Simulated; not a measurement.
Start from this file.

```
CELL_PARAMETERS angstrom
4.00694 0.00000 0.00000
0.00000 2.72674 0.00000
-0.33222 0.00000 4.09295
ATOMIC_POSITIONS crystal
Al 0.95031 0.50000 0.50164
Al 0.51317 0.50000 0.00273
Cu 0.03652 0.00000 0.99563
```

Q: Give a crystallographic description of this input.

A: The structure is one of Al2Cu. Space group Pm (No. 6), lattice primitive monoclinic. With Z = 1, the cell contains 2 Al, 1 Cu. The numbers of neighbours within bonding distance are Al 8 and Cu 8. Some metal-metal contacts may not be counted.

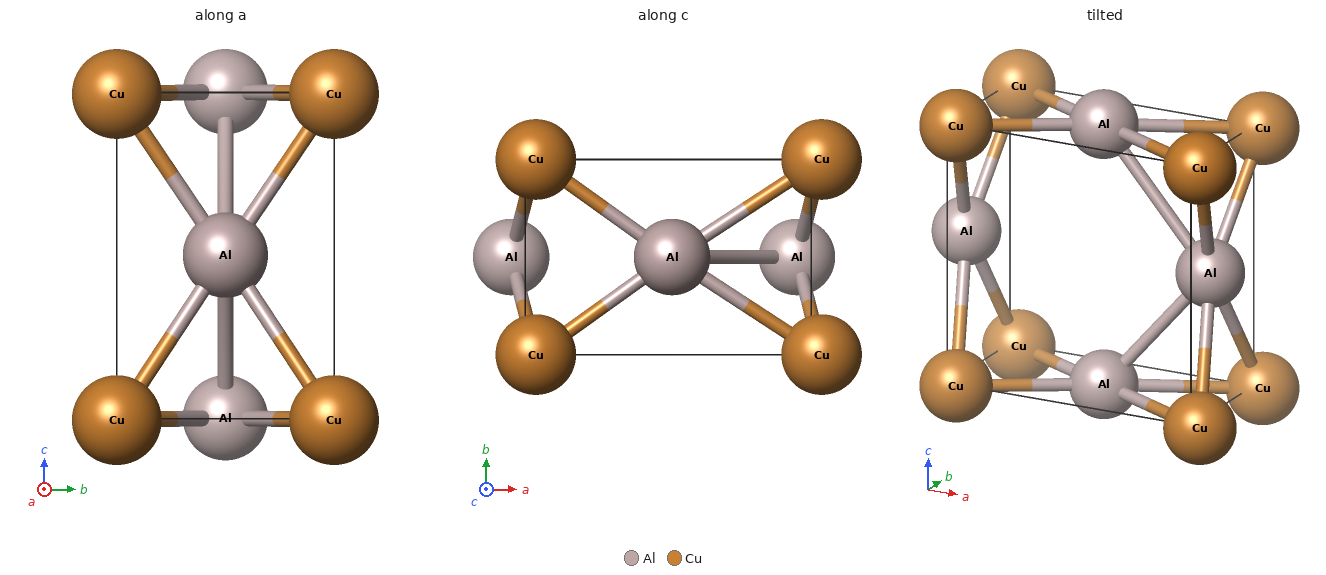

A ball-and-stick rendering, viewed along the a axis, along the c axis and slightly off an axis. The frame is the conventional unit cell; atoms at its boundary are shown with their periodic copies.

Starting structure: a structure listed in the Materials Project. The cell was then strained or its atoms displaced on purpose. It was run through an electronic-structure code as a DFT input.

At this level of theory the cell isn't at rest (compressed, at 8 GPa and forces up to 0.9 eV/Å), so its distances can differ from those at equilibrium, the more so the softer the solid.

Time and hardware: the PBEsol single point behind this (3 atoms in its input) took 96 s of wall time on one thread (processor not recorded). Launch command: `dft run input.yaml --threads 1 --pin off --max-ram 1331MiB --backend cpu --events-out ev --progress --plain --runs-dir out`. The program was a development build.
